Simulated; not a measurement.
Cell and atoms:

```
CELL_PARAMETERS angstrom
3.90445 0.00000 0.00000
-1.95223 3.38135 0.00000
0.00000 0.00000 6.45078
ATOMIC_POSITIONS crystal
Si 0.61544 0.28211 0.85911
Si 0.33333 0.61544 0.37461
Ge 0.66667 0.28211 0.50039
Ge 0.33333 0.61544 0.00039
```

Characterise the structure given above.

Composition: SiGe. Its symmetry is the lowest possible, P1. It is a distorted form of a primitive hexagonal structure, space group P6_3mc (No. 186) within 0.45 Å: wurtzite. There are 4 atoms in the cell: 2 Si, 2 Ge. Si sits among four Ge in a distorted tetrahedral arrangement at 2.27 to 2.59 Å. Ge is linked to four Si in a distorted tetrahedral arrangement at 2.27 to 2.59 Å. The bonds build a three-dimensional framework.

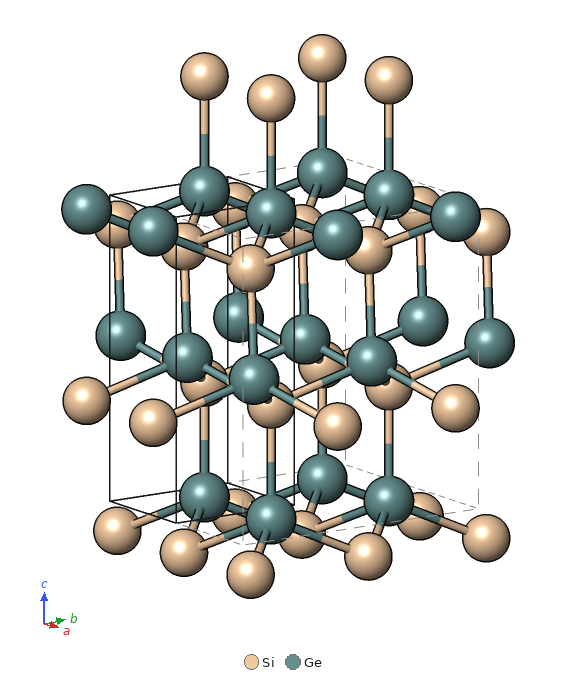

Ball-and-stick model, viewed slightly off an axis. A block of 2×2×1 cells is shown, with one unit cell in solid outline. Bonded neighbours in the next cells are drawn too.

The model was built from a structure listed in the Materials Project. The cell was then strained or its atoms displaced on purpose. It went into a calculation with the program.

At this level of theory the cell isn't at rest (force components up to 1.9 eV/Å), so its distances can differ from those at equilibrium, the more so the softer the solid.

The LDA single point behind this (4 atoms in its input) took 1.7 min (wall time) on one thread of Intel Xeon at 2.7 GHz, with a peak memory of 1 GiB. Launch command: `dft run input.yaml --threads 1 --pin off --max-ram 2560MiB --backend cpu --events-out ev --progress --plain --runs-dir out`. The host was shared with other jobs. The program was a development build.
